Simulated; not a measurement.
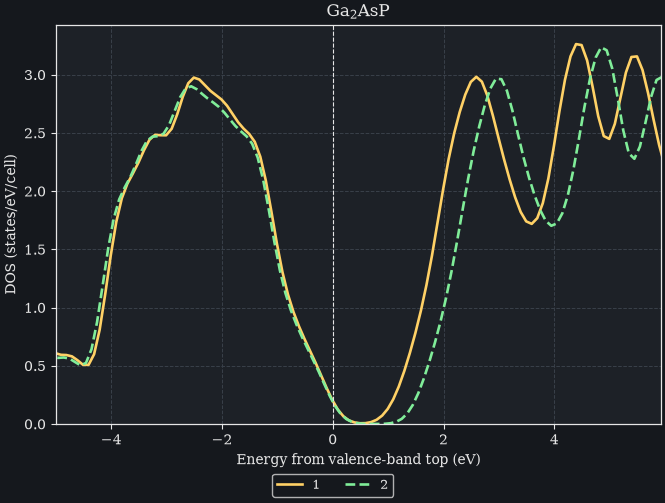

Total densities of states of Ga₂AsP, space group R3m (No. 160), 4 atoms in the primitive cell (a = 3.930 Å, c = 19.252 Å (hexagonal axes)), by two methods on the same cell. The DOS curves are built from the levels of the k mesh with Gaussians 0.55 eV wide, which also blur the band edges; ripples of that width can come from the mesh. Each is counted from its own valence-band top.

> Which curve is which? The methods: PBEsol, r2SCAN.

1 is PBEsol; 2 is r2SCAN. PBEsol gives a gap of 0.93 eV and r2SCAN gives a gap of 1.46 eV.

Settings. PBEsol: built-in PAW, no spin polarisation, no spin-orbit coupling, 8×8×8 k mesh, 420 eV cutoff, Fermi-Dirac smearing of 0.05 eV. r2SCAN: built-in PAW, no spin polarisation, no spin-orbit coupling, 8×8×8 k mesh, 500 eV cutoff, Fermi-Dirac smearing of 0.05 eV.

Gaps are the smallest over all k points computed. Spin-orbit coupling is left out, which matters for As. The PAW data sets were made with another functional. LDA, GGA and most meta-GGA functionals understate gaps. The cell comes from a database of computed structures, and whether it is the stable form of this composition wasn't checked.

Wall time of the runs with 4 atoms in the input: PBEsol band structure, 28 s; r2SCAN band structure, 37 s. They ran on one thread of Intel Xeon at 2.3 GHz. Launch command: `dft run input.yaml --threads 1 --pin off --max-ram 3584MiB --backend cpu --events-out ev --progress --plain --runs-dir out`. Each time covers all that its run computed. The hosts were shared, and the program was a development build.
